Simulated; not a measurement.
**GaSn$_{7}$O$_{16}$ (cell with a defect): density, localisation and related maps**

Input

```
crystal:
  lattice:
    - [-4.7684401124, 4.7684401124, 0.0]
    - [-4.7684401124, -4.7684401124, 0.0]
    - [4.7684401124, 0.0, 6.4247916922]
  atoms:
    - { symbol: Ga, position: [0.625, 0.125, 0.25], spin: 0.143 }
    - { symbol: Sn, position: [0.875, 0.375, 0.75] }
    - { symbol: Sn, position: [0.125, 0.625, 0.25] }
    - { symbol: Sn, position: [0.375, 0.875, 0.75] }
    - { symbol: Sn, position: [0.5, 0.5, 0.0] }
    - { symbol: Sn, position: [0.75, 0.75, 0.5] }
    - { symbol: Sn, position: [0.0, 0.0, 0.0] }
    - { symbol: Sn, position: [0.25, 0.25, 0.5] }
    - { symbol: O, position: [0.9312544453, 0.125, 0.25], spin: 0.143 }
    - { symbol: O, position: [0.1812544453, 0.375, 0.75] }
    - { symbol: O, position: [0.4312544453, 0.625, 0.25] }
    - { symbol: O, position: [0.6812544453, 0.875, 0.75] }
    - { symbol: O, position: [0.3187455547, 0.125, 0.25], spin: 0.143 }
    - { symbol: O, position: [0.5687455547, 0.375, 0.75] }
    - { symbol: O, position: [0.8187455547, 0.625, 0.25] }
    - { symbol: O, position: [0.0687455547, 0.875, 0.75] }
    - { symbol: O, position: [0.5, 0.1937455547, 0.0], spin: 0.143 }
    - { symbol: O, position: [0.75, 0.4437455547, 0.5], spin: 0.143 }
    - { symbol: O, position: [0.0, 0.6937455547, 0.0] }
    - { symbol: O, position: [0.25, 0.9437455547, 0.5] }
    - { symbol: O, position: [0.5, 0.8062544453, 0.0], spin: 0.143 }
    - { symbol: O, position: [0.75, 0.0562544453, 0.5], spin: 0.143 }
    - { symbol: O, position: [0.0, 0.3062544453, 0.0] }
    - { symbol: O, position: [0.25, 0.5562544453, 0.5] }
  host:
    lattice:
      - [4.7684401124, 0.0, 0.0]
      - [0.0, 4.7684401124, 0.0]
      - [0.0, 0.0, 3.2123958461]
    atoms:
      - { symbol: Sn, position: [0.5, 0.5, 0.5] }
      - { symbol: Sn, position: [0.0, 0.0, 0.0] }
      - { symbol: O, position: [0.1937455547, 0.8062544453, 0.5] }
      - { symbol: O, position: [0.8062544453, 0.1937455547, 0.5] }
      - { symbol: O, position: [0.3062544453, 0.3062544453, 0.0] }
      - { symbol: O, position: [0.6937455547, 0.6937455547, 0.0] }
basis:
  ecutwfc: 420
  xc_grid: 2
kpoints:
  mp_grid: { grid: [3, 3, 3], shift: [0.0, 0.0, 0.0] }
hamiltonian:
  xc: pbesol
scf:
  occupations: { method: gaussian, width: 0.02 }
  lower_state_search: "off"
output:
  forces: true
  stress: false
  eigenvalues: true
  populations: true
  charged_corrections:
    defect_position: [0.625, 0.125, 0.25]
    epsilon: [[13.4816, 0.0, 0.0], [0.0, 13.4816, 0.0], [0.0, 0.0, 10.4263]]
  write_density: true
  write_potential: true
  elf: true
  volumetric_format: npy
magnetization:
  spin_polarized: true
relax:
  adjacent_minimum: "off"
  f_tol: 0.03
  max_steps: 40
```

Launched as:

```sh
dft run input.yaml --threads 8 --pin off --max-ram 16384MiB --backend cpu --events-out ev --progress --plain --runs-dir out
```

The fields are those of the run's last geometry, not of the input's.

Spin-polarised.

The calculation used DFT PBEsol, scalar-relativistic, plane waves, PAW.

In a PAW calculation such maps are meaningful between the atoms, not at the nuclei.

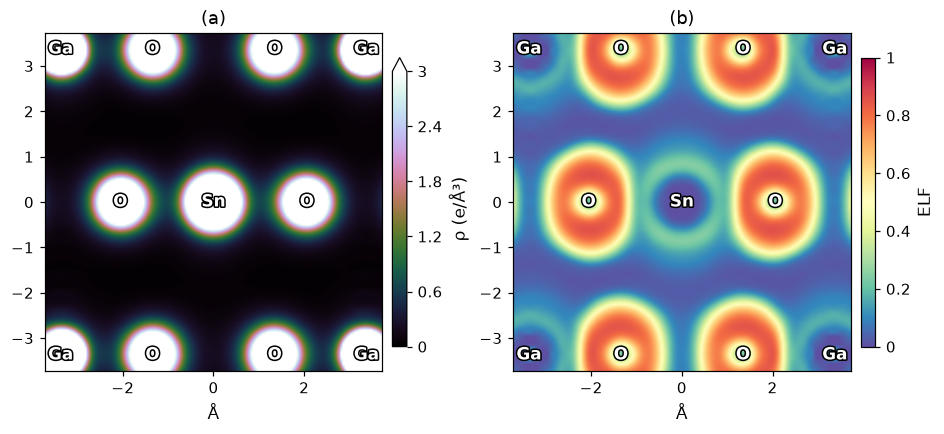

Figure 1. (a) valence charge density (pseudo); (b) electron localisation function on the (001) plane of the calculation cell.

Interpret the plot.

Answer. Atoms in the plane: Ga, Sn and O. Ga–O (2.03 Å): ρ is about 0.57 e/Å³ halfway; the ELF peaks at about 0.85 in the valence shell of O, 0.6 Å from its nucleus, and is about 0.30 at the midpoint; no localised pair shows between them. Sn–O (2.06 Å): the density is about 0.67 e/Å³ at the midpoint; the ELF peaks at about 0.85 in the valence shell of O, 0.6 Å from its nucleus, and is about 0.25 at the midpoint (no localised pair shows between them). Between the atoms the lowest density in this plane is 0.03 e/Å³. The ELF also peaks beside O, away from the bonds: lone-pair regions.

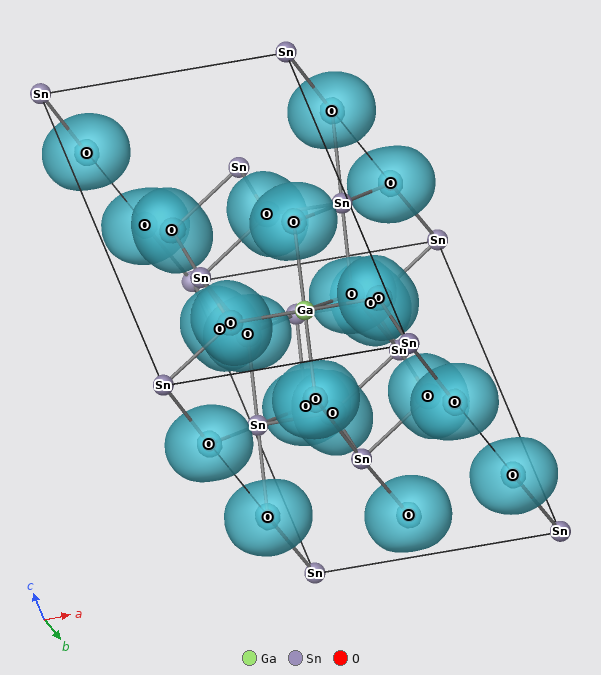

Figure 2. Isosurface of the ELF at 0.6 (cyan), seen at an oblique angle. Core shells and regions of very low density are left out. Sticks mark near contacts.

Identify the bonds, lone pairs and shells in this picture.

Answer. At this value the surface marks out 16 regions wrapped around O (the valence shell of each), counted in one cell of 24 atoms. Any copies at cell faces, edges or corners count once. Along the contacts the grid gives the following. Ga–O (2.01 Å): the ELF peaks at about 0.85 in the valence shell of O, 0.6 Å from its nucleus, and is about 0.30 at the midpoint.

Does the calculation give a band gap?

Answer. It has no gap at the Fermi level in this calculation.

Time and hardware: the PBEsol relaxation behind this (24 atoms in its input) took 32 s of wall time on 8 threads of Arm Neoverse V2, with a peak memory of 1.7 GiB. The machine was shared, and the program was a development build.
